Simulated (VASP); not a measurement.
System: CdI2-type SnS2, space group P-3m1 (No. 164), 3 atoms in the cell.

```xyz
3
Lattice="3.6671 0.0000 0.0000 -1.8335 3.1758 0.0000 0.0000 0.0000 5.8110" Properties=species:S:1:pos:R:3 pbc="T T T"
Sn    0.0000    0.0000    0.0000
S     0.0000    2.1172    1.4781
S     1.8335    1.0586    4.3330
```

Method: PBE, VASP PAW PBE potentials, release 64 (Sn_d, S), no spin polarisation, no spin-orbit coupling, 9×9×5 k mesh, 520 eV cutoff, Gaussian smearing of 0.03 eV (VASP 6.6.1).

What does the calculation give for the electronic structure?

There is a gap; over the k points computed it is 1.29 eV (indirect; the smallest direct gap on the k mesh is 1.75 eV). Within the window shown, the tallest peak of the filled states lies 0.6 eV under the valence-band top, at about 3.8 states per eV and cell.

Spin-orbit coupling is left out, which matters for Sn. LDA, GGA and most meta-GGA functionals understate gaps. The cell was derived from a database entry in an earlier step, so it needn't be the measured one.

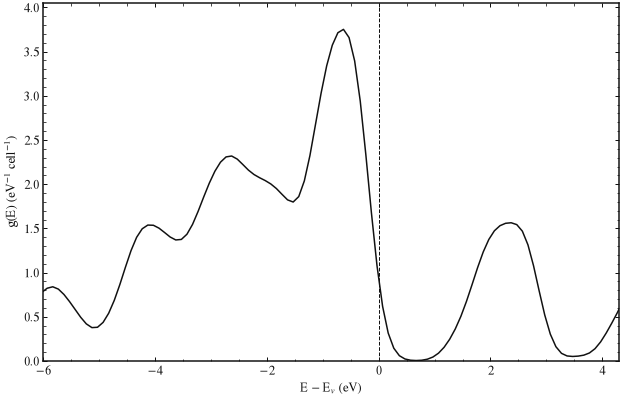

Density of states. Energies are counted from the top of the valence band. The DOS curve is built from the levels of the k mesh with Gaussians 0.55 eV wide, which also blur the band edges; ripples of that width can come from the mesh.

Cost: the PBE band structure behind this (3 atoms in its input) took 52 s of wall time on 2 MPI ranks of Intel Xeon 6975P-C (Granite Rapids). The command was `mpirun -np 2 vasp_std > vasp.out`. The host was shared with other jobs, which can slow a run.
